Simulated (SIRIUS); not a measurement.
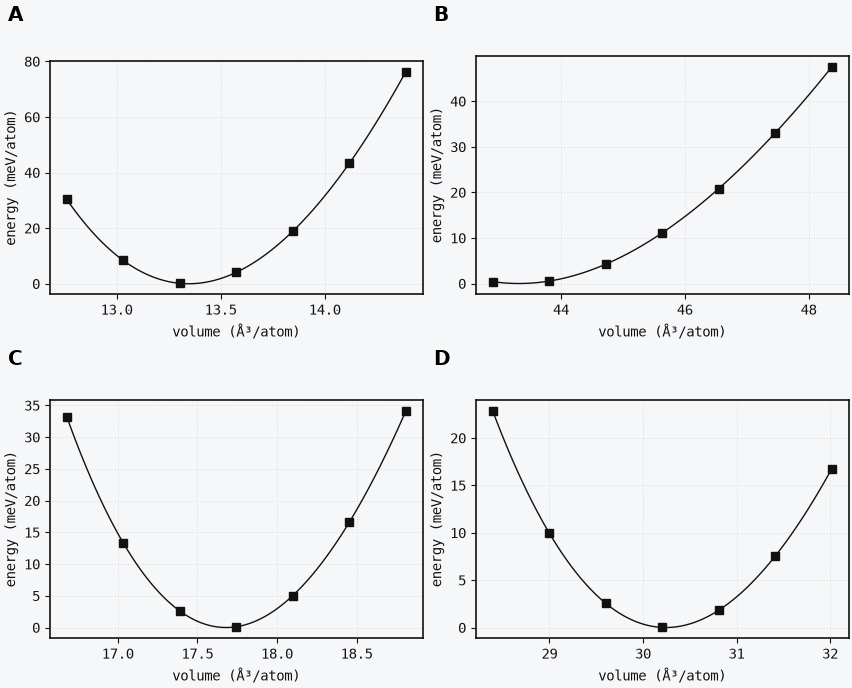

Each panel shows the energy against volume for one of these solids: CdS, P3m1 (No. 156); Ru, P6_3/mmc (No. 194); Sb, R-3m (No. 166); WS₂, R3m (No. 160).

Method: plane-wave DFT, no spin polarisation; energies at scaled volumes of the given cell, shape and fractions fixed, counted from the fit's minimum, third-order Birch-Murnaghan fit (SIRIUS 7.12.0). Level: PBEsol.

### Match the panels to the solids.

A is Ru (energy from 0.15 meV/atom to 76.20 meV/atom, V0 13.35 Å³/atom, B0 347 GPa); B is CdS (energy from 0.41 meV/atom to 47.53 meV/atom, V0 43.32 Å³/atom, B0 31.7 GPa); C is WS₂ (energy from 0.12 meV/atom to 34.08 meV/atom, V0 17.68 Å³/atom, B0 169 GPa); D is Sb (energy from 0.01 meV/atom to 22.85 meV/atom, V0 30.25 Å³/atom, B0 57.4 GPa).

For CdS, limits of the calculation: the atomic fractions, and in a volume scan the shape, are frozen while scaling, which makes layered, chain and framework solids too stiff.

For Ru, limits of the calculation: the atomic fractions, and in a volume scan the shape, are frozen while scaling, which makes layered, chain and framework solids too stiff.

For Sb, limits of the calculation: the atomic fractions, and in a volume scan the shape, are frozen while scaling, which makes layered, chain and framework solids too stiff.

For WS₂, limits of the calculation: the atomic fractions, and in a volume scan the shape, are frozen while scaling, which makes layered, chain and framework solids too stiff.

Timing: 4 timed runs behind this (PBEsol equation of state; inputs of 2 to 3 atoms) took 1.8 to 27 min of wall time each, on 4 threads of various AMD EPYC and Intel Xeon processors. The hosts were shared, so the times are rough.
